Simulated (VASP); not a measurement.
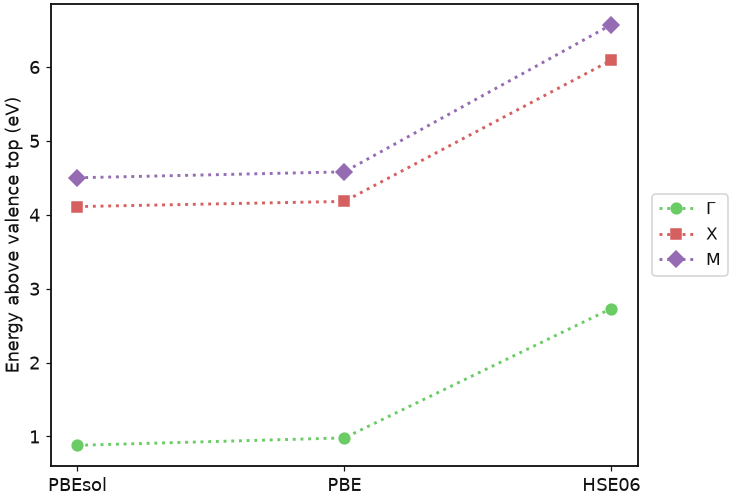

Lowest conduction level at each named k point, counted from the valence-band top at Γ, by several methods on one cell of rutile-type SnO2, space group P4_2/mnm (No. 136), 6 atoms in the cell; a = 4.771 Å, c = 3.217 Å (tetragonal axes). All runs are without spin-orbit coupling and carry no moments. The cell is at 6 GPa in PBE.

```csv
method,program,Γ (eV),X (eV),M (eV)
PBEsol,VASP,0.88,4.11,4.50
PBE,VASP,0.98,4.18,4.58
HSE06,VASP,2.73,6.09,6.57
```

**Estimate the PBE0 values. It was run as: PBE0, VASP PAW PBE potentials, release 64 (Sn_d, O), 4×4×6 k mesh, 520 eV cutoff, Gaussian smearing of 0.03 eV (VASP).**

PBE0 keeps the long-range exact exchange that HSE06 screens off, so it lies above HSE06, here by 0.69 eV at Γ. PBE0 gives 3.42 eV at Γ, 6.83 eV at X and 7.32 eV at M, which is +2.44 eV from PBE at Γ.

**Does PBE0 shift these levels rigidly from PBE?**

The shifts are +2.44 eV at Γ, +2.65 eV at X and +2.74 eV at M, and at points that aren't plotted +2.92 eV (Z), +2.94 eV (R) and +2.73 eV (A): over the named points that both runs hold, a spread of 0.49 eV on a mean of 2.74 eV, so one shift describes them only roughly.

**How do the methods rank at Γ?**

From low to high: PBEsol 0.88, PBE 0.98, HSE06 2.73, PBE0 3.42 eV.

Settings. PBEsol: VASP PAW PBE potentials, release 64 (Sn_d, O), 6×6×8 k mesh, 600 eV cutoff, Gaussian smearing of 0.03 eV (VASP 6.6.1). PBE: VASP PAW PBE potentials, release 64 (Sn_d, O), 4×4×6 k mesh, 520 eV cutoff, Gaussian smearing of 0.03 eV (VASP). HSE06: VASP PAW PBE potentials, release 64 (Sn_d, O), 4×4×6 k mesh, 520 eV cutoff, Gaussian smearing of 0.03 eV (VASP 6.6.1).

These are four of the 6 methods that were run on this cell. The cell was derived from a database entry in an earlier step, so it needn't be the measured one. PBEsol, HSE06 and PBE0: the PAW data sets were made with another functional. LDA, GGA and most meta-GGA functionals understate gaps. HSE06 and PBE0: the k mesh is thin for exact exchange.

Wall-clock times with 6 atoms in the input: PBE band structure, 11 s on 4 MPI ranks; PBEsol cell relaxation, 1.8 min on 2 MPI ranks; PBE0 band structure, 25 min on 4 MPI ranks; HSE06 band structure, 25 min on 4 MPI ranks. They ran on Intel Xeon 6975P-C (Granite Rapids) or Intel Xeon Platinum 8488C (Sapphire Rapids). Launch command of the longest: `mpirun -np 4 vasp_std > vasp.out`. Each time covers all that its run computed. The hosts were shared with other jobs, which can slow a run.
